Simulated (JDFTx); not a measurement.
# Run report: Tc, geometry relaxation (part 1 of 3)

- system: Tc (4 atoms in the cell)
- method: Kohn-Sham DFT of a periodic cell, RPBE, PseudoDojo-SR-PBE-0.5-standard, no spin polarisation (JDFTx 1.7.0 (patched build))

The structure derives from a Materials Project entry.

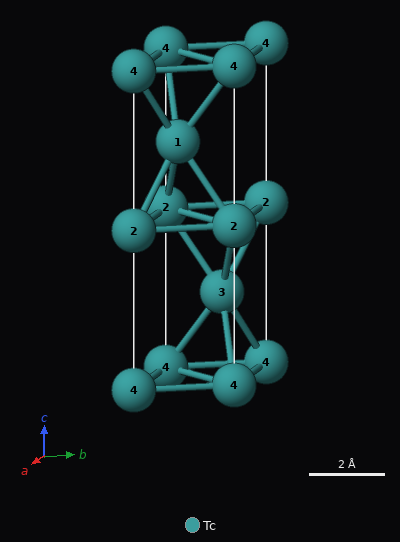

Fig. 1: The starting structure (ball-and-stick view of the cell of the calculation, seen slightly off an axis; atoms are numbered from 1 in the order of the input). An atom can appear more than once, as a periodic image. Near neighbours in the periodic cell (some may lie outside the picture): Tc has 12 Tc at 2.70 to 2.74 Å.

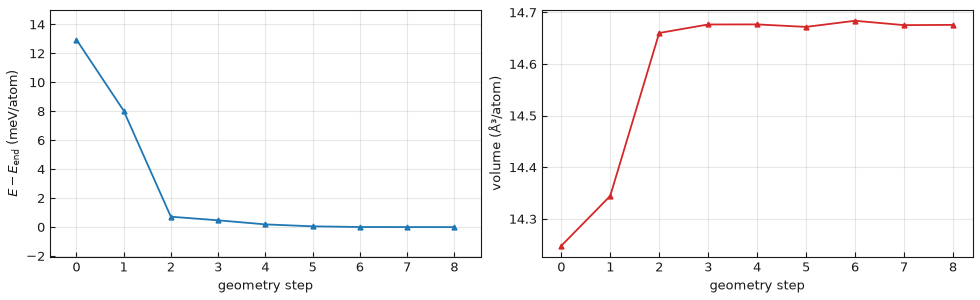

Fig. 2: Progress of the relaxation, step by step (steps are counted from 0).

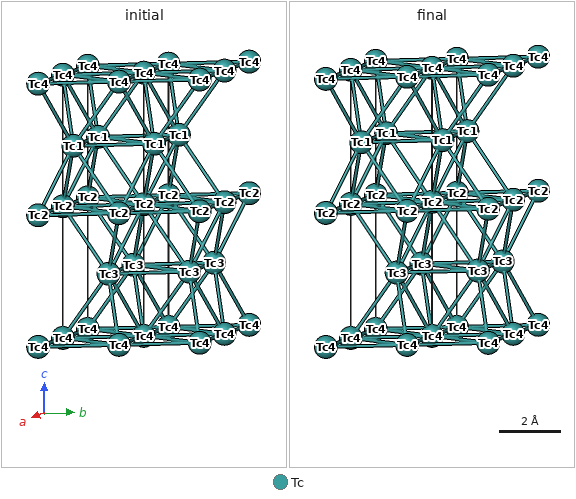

Fig. 3: Before (left) and after (right) the relaxation, at one scale (ball-and-stick view of the cell of the calculation, repeated 2 × 2 × 1, seen slightly off an axis). The atoms keep their places relative to the cell (all moves are under 0.005 Å). Cell: a = b 2.739 → 2.755 Å (+0.6 %), c 8.770 → 8.933 Å (+1.9 %). Volume +3.0 %. Among the contacts that change: Tc1–Tc2 2.703 → 2.742 Å, Tc1–Tc1 2.739 → 2.755 Å. The space group stays P6_3/mmc (No. 194). After 8 geometry steps the energy has fallen by 13.0 meV per atom. All forces vanish by symmetry, so only the cell relaxes. (Atoms are counted from 1 in the order of the input.)

These pictures come from the run below.

### Input
```
include Tc.lattice
coords-type Lattice
include Tc.ionpos

ion-species pseudo/Tc.upf
elec-cutoff 42 336
elec-ex-corr gga-x-rpbe gga-c-pbe
kpoint-folding 6 6 2
elec-smearing Fermi 0.0018374661
elec-n-bands 39
electronic-SCF nIterations 100 energyDiffThreshold 1e-09
electronic-minimize nIterations 30 energyDiffThreshold 1e-7
forces-output-coords Cartesian
lattice-minimize nIterations 40 energyDiffThreshold 1e-6

dump-name run.$VAR
dump End Ecomponents EigStats BandEigs Kpoints Forces Stress
```

### File Tc.lattice
```
lattice \
    5.1766312578    -2.5883156288     0.0000000000 \
    0.0000000000     4.4830941753     0.0000000000 \
    0.0000000000     0.0000000000    16.5723017910
```

### File Tc.ionpos
```
ion Tc     0.6666666667     0.3333333333     0.7500000000 1
ion Tc     0.0000000000     0.0000000000     0.5000000000 1
ion Tc     0.3333333333     0.6666666667     0.2500000000 1
ion Tc     0.0000000000     0.0000000000     0.0000000000 1
```

Launched with:
```bash
jdftx -c 1 -i Tc.in -o Tc.out
```

### Output
```
*************** JDFTx 1.7.0 (patched build) ***************

Input parsed successfully to the following command list (including defaults):
[... the input with its defaults ...]

---------- Setting up symmetries ----------

Found 24 point-group symmetries of the bravais lattice
Found 24 space-group symmetries with basis
Applied RMS atom displacement 2.11335e-10 bohrs to make symmetries exact.

---------- Initializing the Grid ----------
R =
[      5.17663     -2.58832            0  ]
[            0      4.48309            0  ]
[            0            0      16.5723  ]
unit cell volume = 384.599
G =
[    1.21376   0.700764         -0  ]
[          0    1.40153          0  ]
[          0         -0   0.379138  ]
Minimum fftbox size, Smin = [  44  44  140  ]
Chosen fftbox size, S = [  48  48  140  ]

---------- Initializing tighter grid for wavefunction operations ----------
R =
[      5.17663     -2.58832            0  ]
[            0      4.48309            0  ]
[            0            0      16.5723  ]
unit cell volume = 384.599
G =
[    1.21376   0.700764         -0  ]
[          0    1.40153          0  ]
[          0         -0   0.379138  ]
Minimum fftbox size, Smin = [  32  32  100  ]
Chosen fftbox size, S = [  32  32  100  ]

---------- Exchange Correlation functional ----------
Initialized LibXC exchange functional 'Hammer, Hansen, and Norskov'
Initialized LibXC correlation functional 'Perdew, Burke & Ernzerhof'

---------- Setting up pseudopotentials ----------
Width of ionic core gaussian charges (only for fluid interactions / plotting) set to 0

Reading pseudopotential file 'pseudo/Tc.upf':
  'Tc' pseudopotential, 'PBE' functional
  Generated using ONCVPSP code by D. R. Hamann
  15 valence electrons, 4 orbitals, 6 projectors, 1001 radial grid points, with lMax = 2
    4S    l: 0   occupation:  2.0   eigenvalue: -2.696647
    4P    l: 1   occupation:  6.0   eigenvalue: -1.666320
    4D    l: 2   occupation:  5.0   eigenvalue: -0.244828
    5S    l: 0   occupation:  2.0   eigenvalue: -0.185336
  Core radius for overlap checks: 1.32 bohrs.

Initialized 1 species with 4 total atoms.

Folded 1 k-points by 6x6x2 to 72 k-points.

---------- Setting up k-points, bands, fillings ----------
Reduced to 14 k-points under symmetry.
Computing the number of bands and number of electrons
Calculating initial fillings.
nElectrons:  60.000000   nBands: 39   nStates: 14

----- Setting up reduced wavefunction bases (one per k-point) -----
average nbasis = 5000.431 , ideal nbasis = 5000.067

---------- Setting up ewald sum ----------
Optimum gaussian width for ewald sums = 2.302693 bohr.
Real space sum over 1183 unit cells with max indices [  6  6  3  ]
Reciprocal space sum over 3025 terms with max indices [  5  5  12  ]

---------- Allocating electronic variables ----------
Initializing wave functions:  linear combination of atomic orbitals
Tc pseudo-atom occupations:   s ( 2 0 )  p ( 6 )  d ( 7 )
	FillingsUpdate:  mu: +0.889299111  nElectrons: 60.000000
LCAOMinimize: Iter:   0  F: -324.1019176006150815  |grad|_K:  1.912e-03  alpha:  1.000e+00
	FillingsUpdate:  mu: +0.895110501  nElectrons: 60.000000
LCAOMinimize: Iter:   1  F: -324.1147244632567208  |grad|_K:  2.210e-03  alpha:  2.435e-01  linmin: -1.421e-02  cgtest:  1.731e-01
	FillingsUpdate:  mu: +0.901603289  nElectrons: 60.000000
[... 13 lines of inner loops ...]
LCAOMinimize: 	Predicted alpha/alphaT>3.000000, increasing alphaT to 2.640331e-01.
	FillingsUpdate:  mu: +0.902065662  nElectrons: 60.000000
LCAOMinimize: Iter:   7  F: -324.1352112758174258  |grad|_K:  5.371e-07  alpha:  6.375e-01  linmin: -2.077e-03  cgtest:  5.957e-02
LCAOMinimize: Converged (|Delta F|<1.000000e-06 for 2 iters).

--------- Lattice Minimization ---------

-------- Electronic minimization -----------
Will mix electronic density at each iteration.
	FillingsUpdate:  mu: +0.902065662  nElectrons: 60.000000
	FillingsUpdate:  mu: +0.880164451  nElectrons: 60.000000
SCF: Cycle:  0   F: -324.347550257898376   dF: -2.123e-01   |Residual|: 3.569e-01   |deigs|: 2.739e-02
	FillingsUpdate:  mu: +0.847937597  nElectrons: 60.000000
SCF: Cycle:  1   F: -324.440463455972122   dF: -9.291e-02   |Residual|: 1.146e-01   |deigs|: 4.717e-02
	FillingsUpdate:  mu: +0.834504714  nElectrons: 60.000000
SCF: Cycle:  2   F: -324.426904666102530   dF: +1.356e-02   |Residual|: 8.401e-02   |deigs|: 2.033e-02
	FillingsUpdate:  mu: +0.835486227  nElectrons: 60.000000
SCF: Cycle:  3   F: -324.454226473096242   dF: -2.732e-02   |Residual|: 3.465e-02   |deigs|: 2.993e-03
	FillingsUpdate:  mu: +0.840145944  nElectrons: 60.000000
SCF: Cycle:  4   F: -324.454856906630482   dF: -6.304e-04   |Residual|: 3.249e-02   |deigs|: 7.765e-03
	FillingsUpdate:  mu: +0.837333226  nElectrons: 60.000000
SCF: Cycle:  5   F: -324.455819275831118   dF: -9.624e-04   |Residual|: 6.121e-03   |deigs|: 4.414e-03
	FillingsUpdate:  mu: +0.837224826  nElectrons: 60.000000
SCF: Cycle:  6   F: -324.455841404326804   dF: -2.213e-05   |Residual|: 4.440e-03   |deigs|: 1.866e-04
	FillingsUpdate:  mu: +0.836822455  nElectrons: 60.000000
SCF: Cycle:  7   F: -324.455862788202580   dF: -2.138e-05   |Residual|: 5.509e-04   |deigs|: 6.640e-04
	FillingsUpdate:  mu: +0.836868449  nElectrons: 60.000000
SCF: Cycle:  8   F: -324.455863885498729   dF: -1.097e-06   |Residual|: 1.311e-04   |deigs|: 7.621e-05
	FillingsUpdate:  mu: +0.836869740  nElectrons: 60.000000
SCF: Cycle:  9   F: -324.455864022653827   dF: -1.372e-07   |Residual|: 8.375e-05   |deigs|: 4.110e-06
	FillingsUpdate:  mu: +0.836863601  nElectrons: 60.000000
SCF: Cycle: 10   F: -324.455864089951888   dF: -6.730e-08   |Residual|: 1.068e-04   |deigs|: 9.376e-06
	FillingsUpdate:  mu: +0.836875259  nElectrons: 60.000000
SCF: Cycle: 11   F: -324.455864124358357   dF: -3.441e-08   |Residual|: 2.754e-05   |deigs|: 1.897e-05
	FillingsUpdate:  mu: +0.836877949  nElectrons: 60.000000
SCF: Cycle: 12   F: -324.455864134555213   dF: -1.020e-08   |Residual|: 2.538e-05   |deigs|: 4.249e-06
	FillingsUpdate:  mu: +0.836876674  nElectrons: 60.000000
SCF: Cycle: 13   F: -324.455864140664005   dF: -6.109e-09   |Residual|: 9.820e-06   |deigs|: 2.294e-06
	FillingsUpdate:  mu: +0.836876608  nElectrons: 60.000000
SCF: Cycle: 14   F: -324.455864143155111   dF: -2.491e-09   |Residual|: 3.392e-06   |deigs|: 7.096e-07
	FillingsUpdate:  mu: +0.836876838  nElectrons: 60.000000
SCF: Cycle: 15   F: -324.455864144372242   dF: -1.217e-09   |Residual|: 2.827e-06   |deigs|: 8.402e-07
	FillingsUpdate:  mu: +0.836876645  nElectrons: 60.000000
SCF: Cycle: 16   F: -324.455864144888437   dF: -5.162e-10   |Residual|: 1.180e-06   |deigs|: 8.716e-07
	FillingsUpdate:  mu: +0.836876804  nElectrons: 60.000000
SCF: Cycle: 17   F: -324.455864145133944   dF: -2.455e-10   |Residual|: 5.632e-07   |deigs|: 7.260e-07
SCF: Converged (|Delta E|<1.000000e-09 for 2 iters).

Setting wave functions to eigenvectors of Hamiltonian
# Lattice vectors:
R =
[      5.17663     -2.58832            0  ]
[            0      4.48309            0  ]
[            0            0      16.5723  ]
unit cell volume = 384.599

# Strain tensor in Cartesian coordinates:
[            0            0            0  ]
[            0            0            0  ]
[            0            0            0  ]

# Stress tensor in Cartesian coordinates [Eh/a0^3]:
[ -0.000285583            0            0  ]
[            0 -0.000285583            0  ]
[            0            0  -0.00035908  ]

# Ionic positions in lattice coordinates:
ion Tc   0.666666666666667   0.333333333333333   0.750000000000000 1
ion Tc   0.000000000000000   0.000000000000000   0.500000000000000 1
ion Tc   0.333333333333333   0.666666666666667   0.250000000000000 1
ion Tc   0.000000000000000   0.000000000000000   0.000000000000000 1

# Forces in Cartesian coordinates:
force Tc  -0.000000000000000   0.000000000000000   0.000000000000000 1
force Tc  -0.000000000000000  -0.000000000000000  -0.000000000000000 1
force Tc   0.000000000000000   0.000000000000000   0.000000000000000 1
force Tc   0.000000000000000   0.000000000000000   0.000000000000000 1

# Energy components:
   Eewald =     -283.6843643632501539
       EH =       44.3746897856988340
     Eloc =     -195.3601300429471053
      Enl =       41.2430796182912331
      Exc =      -54.4779561929306979
 Exc_core =       14.9926604374699401
       KE =      108.4578321650531905
-------------------------------------
     Etot =     -324.4541885926147415
       TS =        0.0016755525192071
-------------------------------------
        F =     -324.4558641451339440

LatticeMinimize: Iter:   0  F: -324.455864145133944  |grad|_K:  2.858e-02

#--- Lowdin population analysis ---
# oxidation-state Tc +0.122 +0.122 +0.122 +0.122

-------- Electronic minimization -----------
Will mix electronic density at each iteration.
	FillingsUpdate:  mu: +0.836876804  nElectrons: 60.000000
	FillingsUpdate:  mu: +0.830280447  nElectrons: 60.000000
SCF: Cycle:  0   F: -324.456584065005927   dF: -6.535e-05   |Residual|: 1.440e-03   |deigs|: 8.508e-06
	FillingsUpdate:  mu: +0.830178429  nElectrons: 60.000000
SCF: Cycle:  1   F: -324.456585483057324   dF: -1.418e-06   |Residual|: 6.081e-04   |deigs|: 1.543e-04
	FillingsUpdate:  mu: +0.830130651  nElectrons: 60.000000
SCF: Cycle:  2   F: -324.456584131868738   dF: +1.351e-06   |Residual|: 6.185e-04   |deigs|: 7.555e-05
	FillingsUpdate:  mu: +0.830128081  nElectrons: 60.000000
SCF: Cycle:  3   F: -324.456585845107099   dF: -1.713e-06   |Residual|: 1.623e-04   |deigs|: 2.112e-05
	FillingsUpdate:  mu: +0.830139891  nElectrons: 60.000000
SCF: Cycle:  4   F: -324.456585864850808   dF: -1.974e-08   |Residual|: 8.533e-05   |deigs|: 2.163e-05
	FillingsUpdate:  mu: +0.830132349  nElectrons: 60.000000
SCF: Cycle:  5   F: -324.456585874525103   dF: -9.674e-09   |Residual|: 1.882e-05   |deigs|: 1.237e-05
	FillingsUpdate:  mu: +0.830131656  nElectrons: 60.000000
SCF: Cycle:  6   F: -324.456585875774351   dF: -1.249e-09   |Residual|: 9.951e-06   |deigs|: 1.585e-06
	FillingsUpdate:  mu: +0.830131316  nElectrons: 60.000000
SCF: Cycle:  7   F: -324.456585876322606   dF: -5.483e-10   |Residual|: 5.502e-06   |deigs|: 4.861e-07
	FillingsUpdate:  mu: +0.830131654  nElectrons: 60.000000
SCF: Cycle:  8   F: -324.456585876567146   dF: -2.445e-10   |Residual|: 1.677e-06   |deigs|: 6.571e-07
SCF: Converged (|Delta E|<1.000000e-09 for 2 iters).

Setting wave functions to eigenvectors of Hamiltonian
# Lattice vectors:
R =
[      5.18738     -2.59369            0  ]
[  2.39812e-13       4.4924            0  ]
[            0            0      16.6156  ]
unit cell volume = 387.206

# Strain tensor in Cartesian coordinates:
[   0.00207683   4.6362e-14            0  ]
[  4.63259e-14   0.00207683            0  ]
[            0            0   0.00261132  ]

# Stress tensor in Cartesian coordinates [Eh/a0^3]:
[ -0.000212222            0            0  ]
[            0 -0.000212222            0  ]
[            0            0 -0.000284073  ]

# Ionic positions in lattice coordinates:
ion Tc   0.666666666666667   0.333333333333333   0.750000000000000 1
ion Tc   0.000000000000000   0.000000000000000   0.500000000000000 1
ion Tc   0.333333333333333   0.666666666666667   0.250000000000000 1
ion Tc   0.000000000000000   0.000000000000000   0.000000000000000 1

# Forces in Cartesian coordinates:
force Tc   0.000000000000000   0.000000000000000   0.000000000000000 1
force Tc   0.000000000000000   0.000000000000000  -0.000000000000000 1
force Tc  -0.000000000000000  -0.000000000000000   0.000000000000000 1
force Tc   0.000000000000000  -0.000000000000000   0.000000000000000 1

# Energy components:
   Eewald =     -283.0469379236193959
       EH =       44.6264664541571250
     Eloc =     -196.2116287575240960
      Enl =       41.2372956571943732
      Exc =      -54.4601360258129787
 Exc_core =       14.9926597235024399
       KE =      108.4073534266059795
-------------------------------------
     Etot =     -324.4549274454965939
       TS =        0.0016584310705776
```

Timing: the RPBE cell relaxation behind this (4 atoms in its input) needed 7.9 min on one thread of AMD EPYC 7R43 (Zen 3). The host was shared, so the time is rough.
